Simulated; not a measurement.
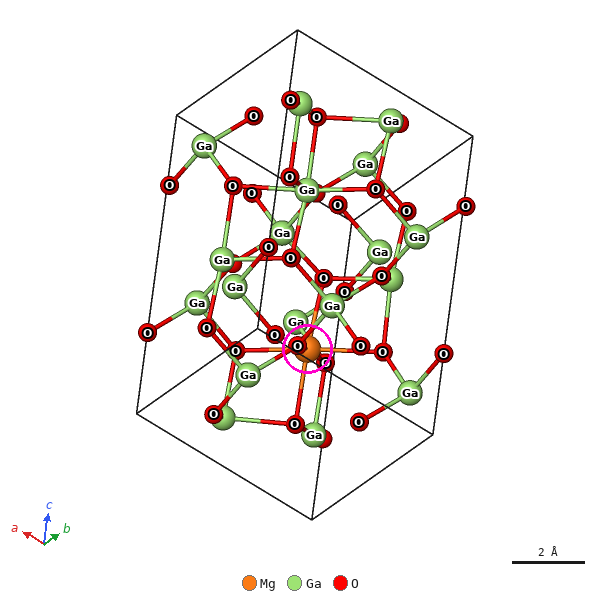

Drawn in the ball-and-stick manner and seen from a general direction. One supercell is framed, with atoms on its boundary repeated. The host is Ga2O3, in a cell of 40 sites, and the cell is neutral. A ring marks the defect's site.

Which defect is modelled here, and what are its neighbours?

Answer. Magnesium on a gallium site (a substitutional impurity). It is bonded to six O in a distorted octahedral arrangement at about 2.0 to 2.1 Å.

Calculation details: DFT PBEsol, scalar-relativistic, plane waves, PAW; an energy cutoff of 420 eV, k-points on a 2×2×2 grid, Gaussian smearing of 0.02 eV, collinear spins.

Is the defect spin-polarised?

Answer. Yes, a net moment of 1.0 μB per cell in this solution, though bands are partly filled on the k-mesh, so it needn't be a moment of the defect.

The atoms were relaxed in the host's cell with the program, DFT PBEsol, scalar-relativistic, plane waves, PAW.

Timing: the PBEsol relaxation behind this (40 atoms in its input) took 3 min on 8 threads of Arm Neoverse V1, with a peak memory of 3.5 GiB. The machine was shared with other jobs. The program was a development build.
